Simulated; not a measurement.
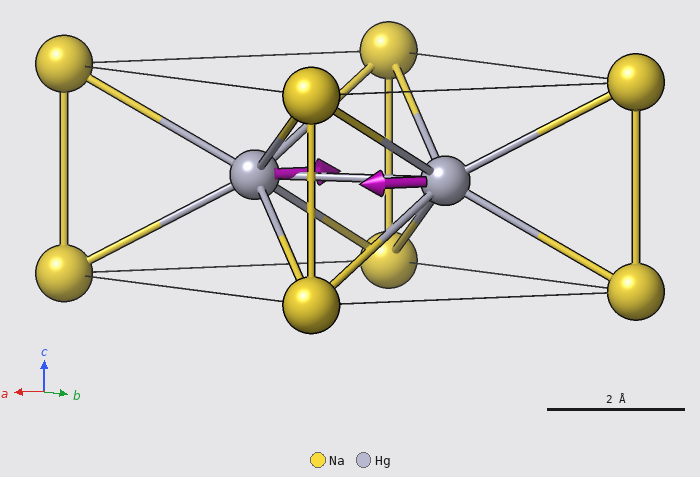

Phonons of crystalline NaHg2, at the zone centre. The optical levels lie at 35, 103 (×2), 108, 139 (×2) cm⁻¹. One mode is drawn. The purple arrows are the displacements of the atoms (eigenvector over the root of the mass), of arbitrary overall length and sign. A ball-and-stick model of the cell of the calculation, seen from a free direction.

The calculation used DFT LDA, scalar-relativistic, plane waves, PAW. Settings: plane-wave cutoff 420 eV; k-point mesh 12 × 12 × 14; occupations fermi dirac; smearing width 0.15 eV; no spin polarisation.

The frequencies depend somewhat on the k-mesh and the smearing.

Q: Which of these frequencies is the drawn mode's?

A: The level at 103 cm⁻¹. This is the E₂g mode (doubly degenerate; one member of the set is drawn), optical level 2 of 4, counted from below, Raman-active by symmetry. The Na atoms stay at rest; all motion is along a; atoms of one kind move against one another, with no net shift of their sublattice.

A run of the LDA phonon calculation behind this took 5 min on one thread of Arm Neoverse V1, with a peak memory of 1.6 GiB. The command was `dft run input.yaml --threads 1 --pin off --max-ram 3072MiB --backend cpu --events-out ev --progress --plain --runs-dir out`. The host was shared with other jobs. The program was a development build.
